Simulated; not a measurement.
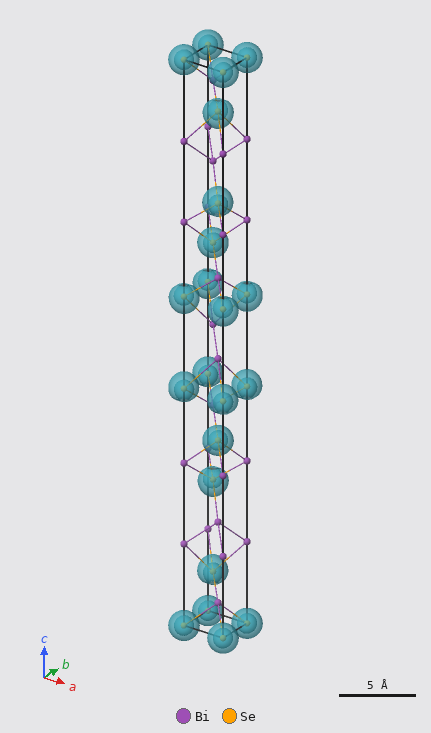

Figure. Bi4Se3. Isosurface of the electron localisation function at 0.75 (cyan), seen slightly off an axis. Core shells and regions of very low density are left out. Sticks mark near contacts.

Space group R-3m.

Level of theory: DFT LDA, scalar-relativistic, plane waves, PAW.

### Identify the bonds, lone pairs and shells in this picture.

The surface consists of nine regions wrapped around Se (the valence shell of each), counted in one cell of 21 atoms. Regions shared between cells count once.

Values along some short contacts:
Bi–Se (2.88 Å): the ELF is about 0.45 at the midpoint. Bi–Bi (3.00 Å): the ELF reaches about 0.50 near the midpoint.

### Does the calculation give a band gap?

It is gapless in this calculation (a metal or semimetal).

Run time: a run of the LDA cell relaxation behind this (7 atoms in its input) took 6.1 min on 4 threads of virtual AMD Turin (Zen 5), with a peak memory of 1.9 GiB. The host was shared with other jobs. The program was a development build.
